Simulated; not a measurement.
# SnS$_{2}$ (slab): what the fields show

Input

```
crystal:
  lattice:
    - [5.799921036, 0.0, 0.0]
    - [0.0, 6.356178685, 0.0]
    - [0.0, 0.0, 22.5046122122]
  atoms:
    - { symbol: Sn, position: [0.0, 0.5, 0.377700354] }
    - { symbol: S, position: [0.7451440818, 0.8333333333, 0.377700354] }
    - { symbol: S, position: [0.2548559182, 0.1666666667, 0.377700354] }
    - { symbol: Sn, position: [0.0, 0.0, 0.4592334513] }
    - { symbol: S, position: [0.7451440818, 0.3333333333, 0.4592334513] }
    - { symbol: S, position: [0.2548559182, 0.6666666667, 0.4592334513] }
    - { symbol: Sn, position: [0.0, 0.5, 0.5407665487] }
    - { symbol: S, position: [0.7451440818, 0.8333333333, 0.5407665487] }
    - { symbol: S, position: [0.2548559182, 0.1666666667, 0.5407665487] }
    - { symbol: Sn, position: [0.0, 0.0, 0.622299646] }
    - { symbol: S, position: [0.7451440818, 0.3333333333, 0.622299646] }
    - { symbol: S, position: [0.2548559182, 0.6666666667, 0.622299646] }
basis:
  ecutwfc: 420
kpoints:
  mp_grid: { grid: [5, 4, 1] }
hamiltonian:
  xc: pbe
  dispersion: d3bj
scf:
  occupations: { method: gaussian, width: 0.05 }
output:
  forces: true
  eigenvalues: true
  write_density: true
  write_potential: true
  elf: true
  volumetric_format: npy
relax:
  adjacent_minimum: "off"
  f_tol: 0.03
  max_steps: 70
  constraints: [{ sites: [0, 1, 2, 3, 4, 5] }]
efield:
  axis: 3
  dipole_correction: true
  ramp_width: 0.04
```

Command:

```sh
dft run input.yaml --threads 4 --pin off --max-ram 10240MiB --backend cpu --events-out ev --progress --plain --runs-dir out
```

The fields are those of the run's last geometry, not of the input's.

Relaxed with some atoms held in place (force components of up to 1.7 eV/Å remain on those).

These are results of DFT PBE+D3(BJ), scalar-relativistic, plane waves, PAW, not measurements.

Core electrons are frozen (PAW), and the valence fields are smoothed inside the atomic spheres.

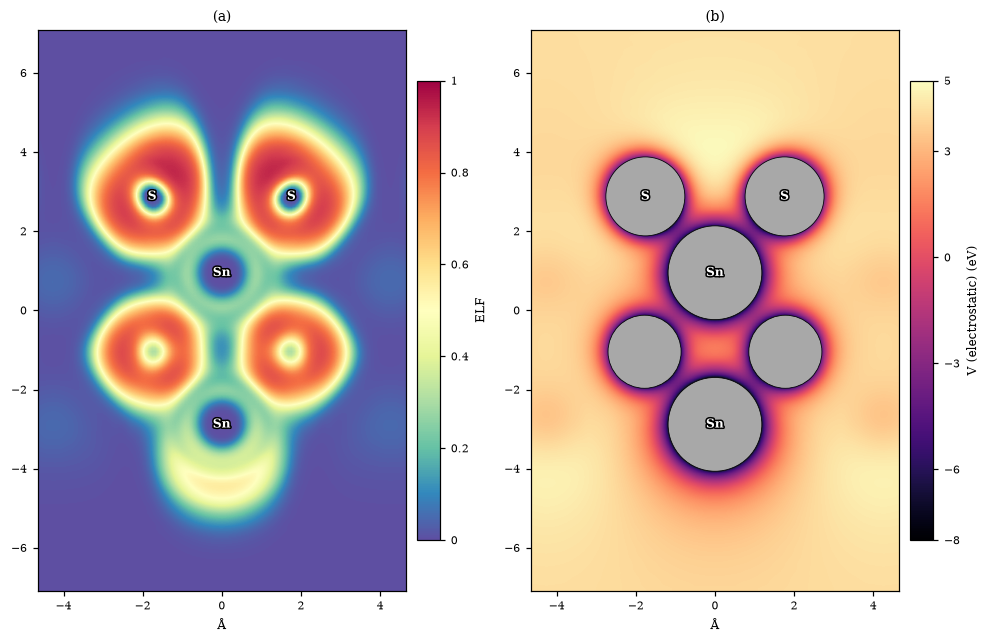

Figure 1. (a) electron localisation function; (b) electrostatic potential (local pseudopotential plus Hartree) felt by an electron on the (11̄0) plane of the calculation cell, a cut from vacuum to vacuum. Grey discs cover the atomic cores in the potential map.

What does the map show?

Answer.
- Atoms in the plane: Sn and S.
- Atoms just off the plane (S, 0.4 Å away) can leave unmarked features too.
- Sn–S (2.61 Å): the ELF peaks at about 0.85 in the valence shell of S, 0.8 Å from its nucleus, and is about 0.55 at the midpoint.
- The ELF also peaks beside S, away from the bonds: lone-pair regions.

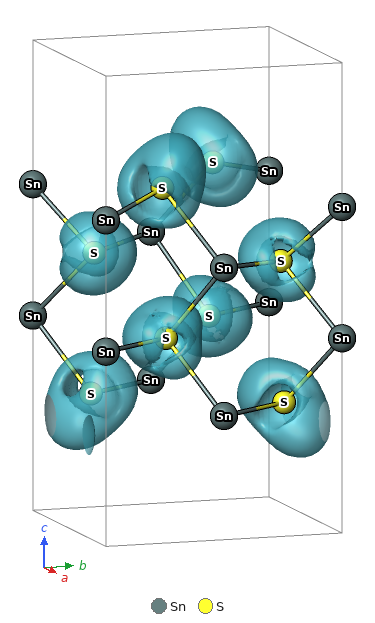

Figure 2. Isosurface of the ELF at 0.8 (cyan), seen slightly off an axis. Only the valence region is drawn (cores and ρ < 0.01 e/Å³ removed). Sticks mark near contacts.

Where are the electrons localised?

Answer. The ELF exceeds this value in eight regions wrapped around S (the valence shell of each), counted in one cell of 12 atoms. Counts are for one cell; the picture repeats the cell along the surface.


Sn–S (2.38 Å): the ELF peaks at about 0.80 in the valence shell of S, 0.9 Å from its nucleus, and is about 0.55 at the midpoint. Sn–S (2.49 Å): the ELF peaks at about 0.85 in the valence shell of S, 0.8 Å from its nucleus, and is about 0.55 at the midpoint.

Time and hardware: a run of the PBE+D3(BJ) relaxation behind this (12 atoms in its input) took 36 s of wall time on 4 threads of AMD EPYC 9R45 (Zen 5), with a peak memory of 1.7 GiB. The host was shared with other jobs. The program was a development build.
